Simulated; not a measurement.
```
CELL_PARAMETERS angstrom
12.11551 0.00000 -0.03828
0.00000 4.03425 0.00000
-1.35569 0.00000 5.00662
ATOMIC_POSITIONS crystal
Ni 0.00000 0.00000 0.00000
Ni 0.50000 0.50000 0.00000
Ni 0.21585 0.00000 0.33587
Ni 0.71585 0.50000 0.33587
Ni 0.28415 0.50000 0.66413
Ni 0.78415 0.00000 0.66413
Sn 0.17123 0.00000 0.81108
Sn 0.67123 0.50000 0.81108
Sn 0.32877 0.50000 0.18892
Sn 0.82877 0.00000 0.18892
Sn 0.42752 0.00000 0.68703
Sn 0.92752 0.50000 0.68703
Sn 0.07248 0.50000 0.31297
Sn 0.57248 0.00000 0.31297
```

Space group C2/m; computed without spin polarisation.

The calculation used an electronic-structure code, DFT PBEsol, scalar-relativistic, plane waves, PAW.

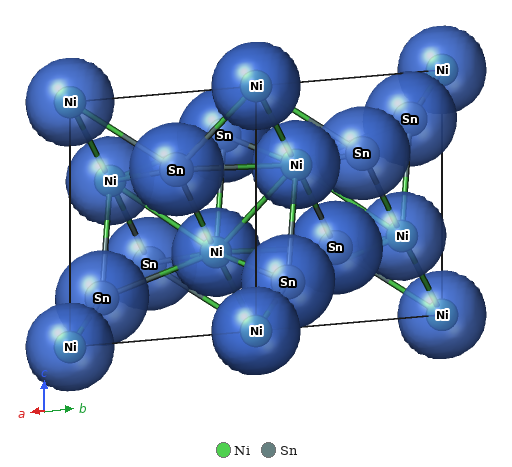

Ni3Sn4. Isosurface of the valence charge density (pseudo) at 0.6 e/Å³ (blue), seen along [110]. Sticks mark near contacts.

Core electrons are frozen (PAW), and the valence fields are smoothed inside the atomic spheres.

How is the density connected at this value?

Answer. At this value the density breaks into separate islands; it holds about 80 % of the electrons treated as valence (semicore included). It bridges none of the near contacts. It is pinched off along the sampled Ni–Sn (2.52 Å), Ni–Ni (2.63 Å), Ni–Sn (2.59 Å) and Ni–Sn (2.64 Å) contacts. On the grid the lowest density along these lines, outside the cores, is 0.4 e/Å³ (Ni–Sn, 2.52 Å), 0.28 e/Å³ (Ni–Ni, 2.63 Å), 0.35 e/Å³ (Ni–Sn, 2.59 Å) and 0.32 e/Å³ (Ni–Sn, 2.64 Å).

Does the calculation give a band gap?

Answer. It has no gap at the Fermi level in this calculation.

Run time: the PBEsol single point behind this (7 atoms in its input) took 89 s (wall time) on 2 threads of Arm Neoverse V1, with a peak memory of 1.3 GiB. Command: `dft run input.yaml --threads 2 --pin off --max-ram 5120MiB --backend cpu --events-out ev --progress --plain --runs-dir out`. The host was shared, so the time is rough. The program was a development build.
